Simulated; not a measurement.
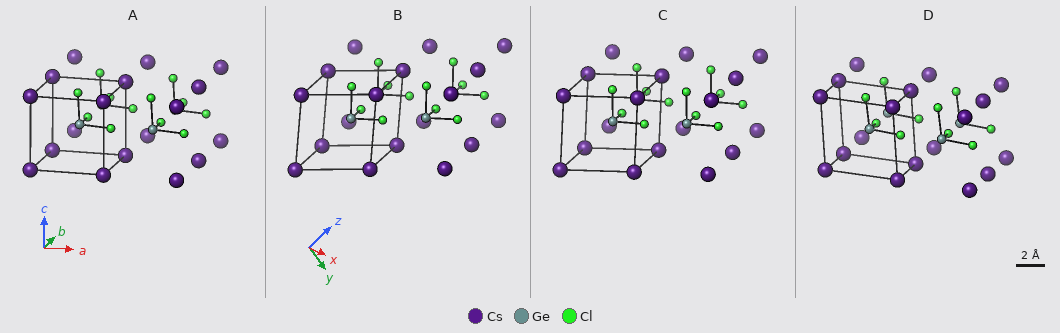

Energy scan for a crystal of CsGeCl₃ (R3m), in which the ratio of the cell's length along z to its lengths across, counted as 1 for the reference, is changed at fixed volume (a c/a path), with the atoms kept at their fractional coordinates. x, y and z are the Cartesian axes of the input. Style: ball-and-stick. Shown: the cell of the calculation, repeated 2 × 2 × 1 with one cell outlined, slightly off an axis.

Method: DFT PBE, scalar-relativistic, plane waves, PAW. Settings: plane-wave cutoff 420 eV; k-point mesh 6 × 6 × 6; occupations gaussian; smearing width 0.05 eV; no spin polarisation. Energies (free energies at the smearing named) are counted from the cell as listed in its source, which wasn't relaxed.

Order these geometries by energy, lowest first.

Answer. Lowest first: A (the relative ratio 1.00, 0.0 meV/atom), C (the relative ratio 1.10, 11.0 meV/atom), D (the relative ratio 0.85, 23.0 meV/atom), B (the relative ratio 1.20, 38.5 meV/atom). Over the whole scan: the lowest computed point lies at the relative ratio 1.00 (0.0 meV/atom). At the ends of the scan the energy is 23.0 meV/atom (0.85) and 38.5 meV/atom (1.20). The unrelaxed reference is under a pressure of 1.0 GPa. The distortion keeps the space group R3m. At the relative ratio 1.20 the cell of the drawing goes a 5.462 → 5.509 Å, b 5.462 → 5.509 Å, c 5.462 → 5.509 Å, α 89.5° → 82.2°, β 89.5° → 82.2°, γ 89.5° → 82.2°.

Run times: 7 of the runs behind this (PBE single point; inputs of 5 atoms) needed 9.5 to 16 s of wall time each (median 12 s), on one thread (processor not recorded). Launch command: `dft run input.yaml --threads 1 --pin off --max-ram 1228MiB --backend cpu --events-out ev --progress --plain --runs-dir out`. The program was a development build.
